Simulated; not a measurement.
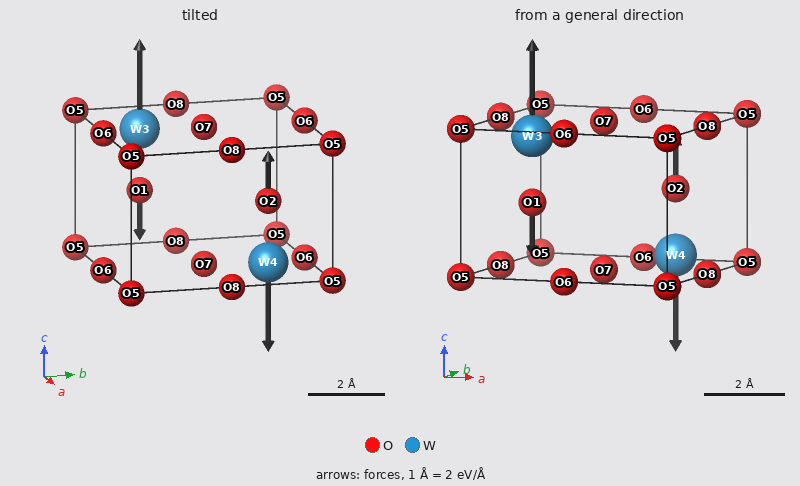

An orthographic spheres-only view of the structure, slightly off an axis and from a general direction. One simulation cell is framed, with atoms on its boundary repeated. The arrows are the computed forces on the atoms.

System: WO₃. Computational set-up: unnamed code, DFT, PAW plane waves, r2SCAN, 500 eV cutoff, a 4×4×6 k-point grid, Fermi-Dirac smearing of 0.024 eV, collinear spins.

Question: Do the forces show a relaxed structure?

Answer: No. The atoms still feel forces of up to about 3.9 eV/Å, far above a usual threshold of 0.01 to 0.03 eV/Å.

Question: Which atom is furthest from force balance?

Answer: W3 and W4, about 3.9 eV/Å.

Note that this is a structure as deposited in the Crystallography Open Database, and that it hasn't been relaxed. The program was used for an electronic-structure calculation on it.

Cost: the run behind this (8 atoms in its input) needed 2.9 min of wall time on one thread (processor not recorded). The program was a development build.
